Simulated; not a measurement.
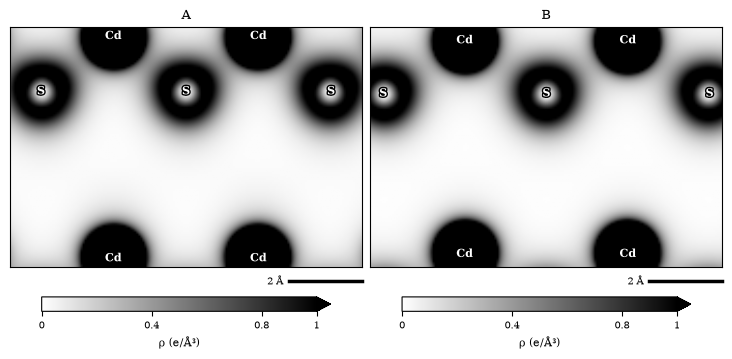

CdS. The valence pseudo-density of two cells that differ in size and shape, on the (11̄0) plane of each (indices in the axes of the calculation cell), at one length scale and on one colour scale: B has 28.7 Å³ an atom and A 23.6.

Space group I-4m2.

Method: DFT PBE, scalar-relativistic, plane waves, PAW.

The larger cell:

```
Cd S
1.0
     0.00000    3.14280    2.91000
     3.14280    0.00000    2.91000
     3.14280    3.14280    0.00000
Cd S
1 1
Direct
  0.00000 0.00000 0.00000
  0.75000 0.75000 0.75000
```

The smaller cell: a = 4.119 Å, b = 4.119 Å, c = 3.951 Å, α = 61.34°, β = 61.34°, γ = 57.32°.

**What does the compression do to the bonding and the properties?**

From the larger cell to the smaller, the shortest Cd–S contact goes from 2.66 to 2.49 Å, and the density at its midpoint from 0.34 to 0.45 e/Å³; the pressure goes from −4.3 to 6 GPa; the Kohn–Sham gap goes from 0.68 eV to 1.1 eV.

Run times: of two timed runs behind this (PBE single point; inputs of 2 atoms), the shorter took 5.4 s of wall time and the longer 5.8 s, on one thread of Arm Neoverse V1. The hosts were shared, and the program was a development build.
